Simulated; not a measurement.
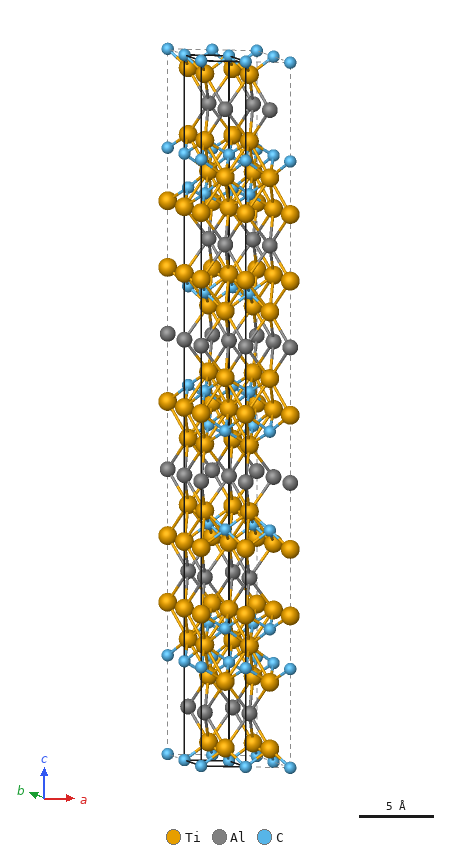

View slightly off an axis, drawn as a ball-and-stick model. 2×2×1 cells are drawn; the solid outline is the conventional unit cell. Cell: a = 3.046 Å, b = 3.046 Å, c = 48.217 Å, α = 90.00°, β = 90.00°, γ = 120.00°.

The stoichiometry is Ti₅Al₂C₃. Space group R-3m (No. 166), lattice rhombohedral (trigonal R). Counting shared atoms by their share gives 15 Ti, 6 Al, 9 C, or 30 atoms. Coordination numbers (contacts within bonding distance): Ti 9 to 12 (mean 9.6), Al 6 and C 6. Some metal-metal contacts may not be counted.

Starting structure: a structure listed in the Materials Project. Earlier steps of the study, as a rule a relaxation of our own, may have changed the cell and positions, so they can lie some per cent off the listed ones. It went into a calculation with the program.

Run time: a run of the PBEsol single point behind this (10 atoms in its input) took 19 s of wall time on 2 threads of Intel Xeon 6975P-C (Granite Rapids), with a peak memory of 1.1 GiB. The host was shared, so the time is rough. The program was a development build.
